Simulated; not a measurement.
A series of calculations on GaP

Part 1: Relaxation

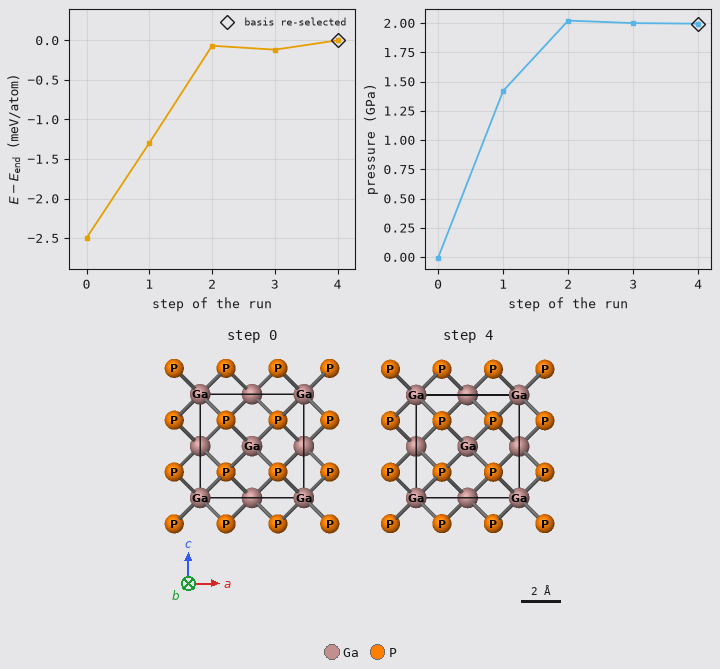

First and last geometry of a relaxation of crystalline GaP (set up in F-43m), with the history of the run. The picture is a ball-and-stick view of the conventional cell (4 times the calculation's cell), seen along the b axis. Lengths and directions refer to the drawn axes.

Case: relaxed at 2 GPa.

Theory: DFT LDA, scalar-relativistic, plane waves, PAW. Set-up: plane-wave cutoff 420 eV; k-point mesh 8 × 8 × 8; occupations fixed; target pressure 2 GPa; no spin polarisation; cell and atoms relaxed; force threshold 0.001 eV/Å; at most 60 steps.

> What do the curves and the structures tell?

It converged. No atom moves by more than 0.005 Å relative to the cell. The volume changes by −2.1 %, with a = b = c 5.391 → 5.353 Å (−0.7 %). Near-neighbour distances that change, for instance: Ga–P 2.335 → 2.318 Å. The space group stays F-43m (No. 216). After 3 accepted moves (4 points after the start) the energy has risen by 2.5 meV per atom. With the target pressure of 2 GPa, the enthalpy E + pV changes by −2.6 meV per atom. All forces vanish by symmetry, so only the cell relaxes. Pressure: 0.00 GPa at the start and 1.99 GPa at the end. The SCF was repeated once at an unchanged geometry on a basis and grid sized afresh for the cell, which shifted the energy by 0.1 meV per atom at most.

Part 2: Relaxation

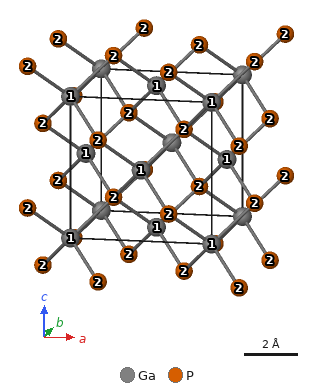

This is the input geometry for a relaxation of a crystal of GaP (set up in F-43m). The picture is a ball-and-stick view of the conventional cell (4 times the calculation's cell), seen slightly off an axis. Lengths and directions refer to the drawn axes.

Method: DFT LDA, scalar-relativistic, plane waves, PAW.

The input:
```yaml
crystal:
  lattice:
    - [0.0, 2.72525, 2.72525]
    - [2.72525, 0.0, 2.72525]
    - [2.72525, 2.72525, 0.0]
  atoms:
    - { symbol: Ga, position: [0.0, 0.0, 0.0] }
    - { symbol: P, position: [0.75, 0.75, 0.75] }
basis:
  ecutwfc: 420
kpoints:
  mp_grid: { grid: [8, 8, 8] }
hamiltonian:
  xc: lda
scf:
  occupations: { method: gaussian, width: 0.02 }
output:
  forces: true
  stress: true
  eigenvalues: true
relax:
  adjacent_minimum: "off"
  f_tol: 0.005
  max_steps: 80
  cell: { stress_tol: 0.05 }
```

Command:
```bash
dft run input.yaml --threads 1 --pin off --max-ram 3072MiB --backend cpu --events-out ev --progress --plain --runs-dir out
```

> Predict the outcome.

The atoms keep their places relative to the cell (all moves are under 0.005 Å). The drawn cell changes as follows: a = b = c 5.450 → 5.391 Å (−1.1 %); the volume changes by −3.2 %. Among the contacts that change: Ga1–P2 2.360 → 2.335 Å. The space group stays F-43m (No. 216). The energy falls by 5.8 meV per atom in 3 accepted moves (4 points after the start). All forces vanish by symmetry, so only the cell relaxes. Pressure: −2.75 GPa at the start and 0.00 GPa at the end. The SCF was repeated once at an unchanged geometry on a basis and grid sized afresh for the cell, which shifted the energy by 0.2 meV per atom at most. The run took 3 s on 1 thread of AMD EPYC 9R45 96-Core Processor (Zen 5) (shared host), peak memory 0.37 GiB.

Step by step:

```
step  E − E(0), meV/atom  pressure, GPa  volume, Å³/atom                      note
   0                0.00          -2.75           20.240                          
   1               -5.37          -0.86           19.780                          
   2               -5.95           0.05           19.577                          
   3               -5.95           0.00           19.588                          
   4               -5.77           0.00           19.588  same geometry, new basis
```

The end point in the same view:

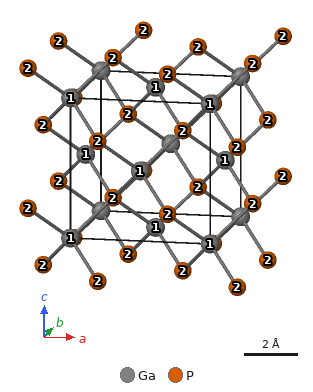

Part 3: A change

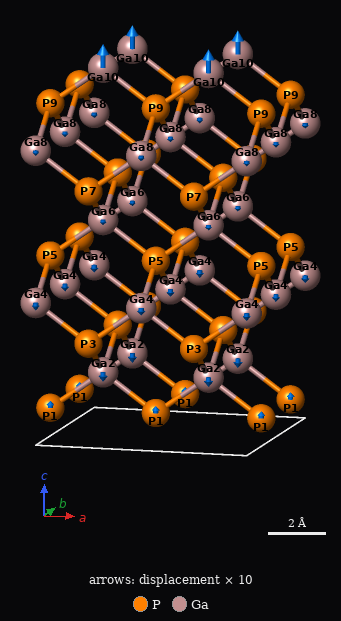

A (1 0 0) slab of GaP as cut from the relaxed bulk. The blue arrows show how the atoms are displaced, magnified 10 times. The picture is a ball-and-stick view of the 2 × 2 repeat of the cell, outlined in the plane, without the vacuum, seen slightly off an axis.

Theory: DFT PBEsol, scalar-relativistic, plane waves, PAW. Set-up: plane-wave cutoff 420 eV; occupations gaussian; no spin polarisation. The k-mesh is chosen for each cell (8×8×8, 7×7×1). Smearing widths differ between the runs.

**Describe the change and its computed effect.**

The atoms of the slab are relaxed at the bulk's in-plane cell. The surface energy (mean of the two faces) falls from 2.21 to 2.19 J/m². The top spacing, between the Ga and P planes, goes from 1.36 to 1.46 Å (+7.0 %), the bottom one (P to Ga) from 1.36 to 1.30 Å (−4.4 %). The cell doesn't change. The atom that moves furthest relative to the structure's centre is Ga10 (0.085 Å along the normal (+c)). Largest moves by element: Ga 0.085 Å, P 0.025 Å. Near-neighbour distances before and after: Ga–P 2.355 → 2.321 to 2.411 Å.
